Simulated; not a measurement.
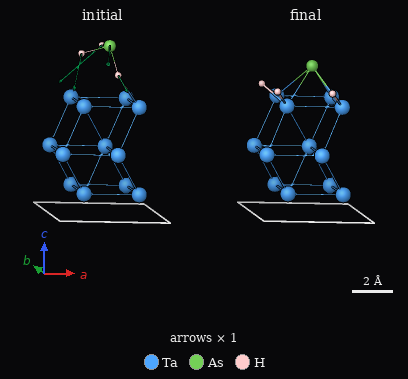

The structure of a slab of composition Ta$_{12}$AsH$_{3}$ (cut from the Im-3m phase) before (left) and after (right) a constrained relaxation, at one scale. The green arrows give the displacements, at their true length.

Style: ball-and-stick. Shown: the cell of the calculation, outlined in the plane, without the vacuum (origin shifted), slightly off an axis.

Case: 1 AsH3 a cell, tilted, over a bridge Ta-Ta site. The slab is the (1 1 0) face of Ta with AsH3 on it. 4 atoms are held fixed.

All numbers below come from DFT PBE+D3(BJ), scalar-relativistic, plane waves, PAW. Settings: plane-wave cutoff 420 eV; k-point mesh 4 × 4 × 1; occupations gaussian; smearing width 0.1 eV; no spin polarisation; dipole correction; atoms relaxed in a fixed cell; force threshold 0.04 eV/Å; at most 100 steps.

Summarise the run.

The energy falls by 5.344 eV per cell of the calculation in 31 geometry steps. The largest force component left free by the constraints goes from 0.75 to 0.0068 eV/Å. The atom that moves furthest is an H atom (3.26 Å at 48° to the normal (−c side)). Largest moves by element: H 3.26 Å, As 2.86 Å, Ta 0.16 Å. The lattice vectors keep their values. Among the contacts that change: H–Ta 4.909 → 1.967 Å, As–Ta 5.697 → 3.017 Å, As–Ta 5.183 → 2.568 Å, H–Ta 4.407 → 2.020 Å. New near contacts form, among them: As–Ta (3.86 → 2.81 Å), As–Ta (3.89 → 2.57 Å), As–Ta (5.18 → 2.57 Å), H–Ta (3.00 → 1.97 Å). Near contacts open, among them: As–H (1.56 → 2.74 Å), As–H (1.56 → 3.43 Å). Bond angles that change, for instance: Ta–H–Ta 81.7° → 111.3°, Ta–Ta–Ta 180.0° → 173.7°, Ta–Ta–Ta 109.5° → 104.0°.

Limits of the set-up: the periodic images lie only 5.7 Å apart, so the values are limited by the cell's size.

The PBE+D3(BJ) relaxation behind this (16 atoms in its input) took 15 min on 4 threads of Arm Neoverse V2, with a peak memory of 2.2 GiB. Command: `dft run input.yaml --threads 4 --pin off --max-ram 10240MiB --backend cpu --events-out ev --progress --plain --runs-dir out`. The host was shared with other jobs. The program was a development build.
